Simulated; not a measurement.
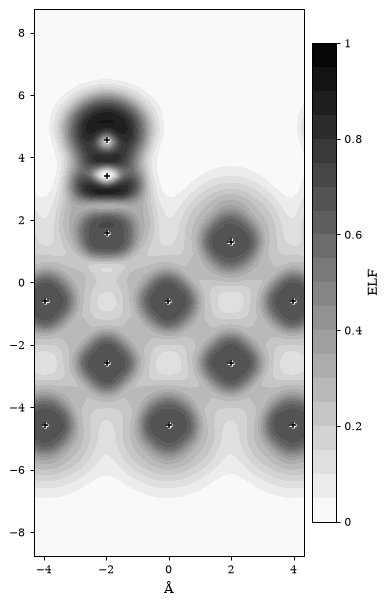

The ELF on a plane through atoms (crosses mark nuclei in the plane).

All numbers below come from an electronic-structure code, DFT PBE, scalar-relativistic, plane waves, PAW.

Candidates:
A. YNi$_{2}$B$_{2}$C, a = 3.65 Å, b = 3.65 Å, c = 10.78 Å, α = 90.00°, β = 90.00°, γ = 90.00°. Space group I4/mmm; a structure from a database of computed crystals, not necessarily the ambient phase; changed on purpose from its base cell (volume × 1.10, shape and atoms relaxed); computed pressure about −14 GPa in this cell; computed without spin polarisation.
B. Pt$_{16}$CO (slab), a = 5.61 Å, b = 5.61 Å, c = 26.11 Å, α = 90.00°, β = 90.00°, γ = 90.00°. Relaxed with some atoms or directions held in place (force components of up to 0.6 eV/Å remain).

Which system is this?

Answer. Candidate B: Pt$_{16}$CO on the (110) plane of the calculation cell, a cut from vacuum to vacuum, which holds Pt, C and O. C–O (1.15 Å): the ELF peaks at about 0.85 between the atoms. Pt–C (1.84 Å): the ELF peaks at about 0.90 in the valence shell of C, 0.5 Å from its nucleus, and is about 0.30 at the midpoint.

Wall-clock times: PBE fixed-volume relaxation (6 atoms), 1.7 min on 2 threads; PBE relaxation (18 atoms), 4.8 min on 4 threads. They ran on Arm Neoverse V1. Each time covers all that its run computed. The hosts were shared, and the program was a development build.
